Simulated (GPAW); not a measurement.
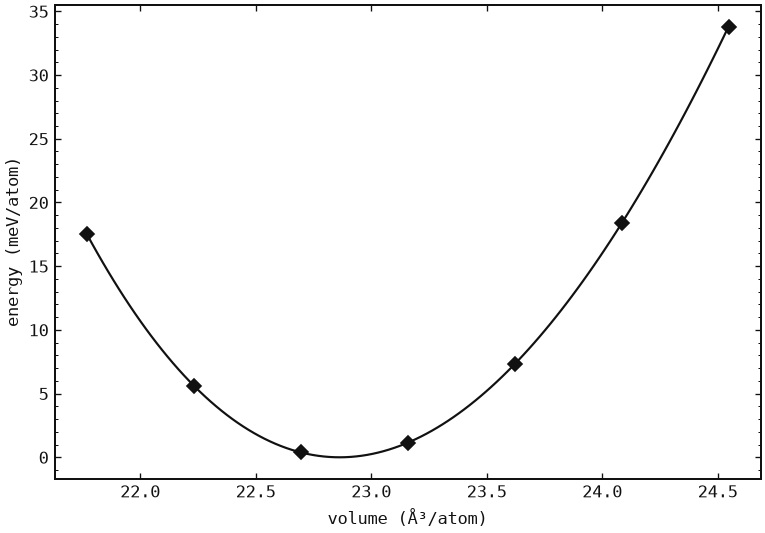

The plot gives the computed energy against volume for HfS₂, space group P-3m1 (No. 164).

Cell as given: a = 3.640 Å, b = 3.640 Å, c = 6.056 Å, α = 90.00°, β = 90.00°, γ = 120.00°; 3 atoms.

How it was computed, with GPAW 26.7.0: PAW DFT in plane waves, on a grid or in atomic orbitals, no spin polarisation; energies at scaled volumes of the given cell, shape and fractions fixed, counted from the fit's minimum, third-order Birch-Murnaghan fit. Level: PBEsol.

| setting | value |
| --- | --- |
| k mesh | 8×8×5 |
| occupations | Fermi–Dirac |
| smearing width | 0.05 eV |
| potentials | PAW data sets made by gpaw setup for the functional |
| wave cutoff | 600 eV |
| program settings | basis pw |

The numbers behind the figure:

| volume (Å³/atom) | energy (meV/atom) |
| --- | --- |
| 21.77 | 17.53 |
| 22.23 | 5.63 |
| 22.69 | 0.39 |
| 23.16 | 1.14 |
| 23.62 | 7.31 |
| 24.08 | 18.36 |
| 24.55 | 33.80 |

Note: the atomic fractions, and in a volume scan the shape, are frozen while scaling, which makes layered, chain and framework solids too stiff.

The PBEsol equation of state behind this (3 atoms in its input) took 3.8 min (wall time) on one thread of Arm Neoverse V2. The host was shared, so the time is rough.
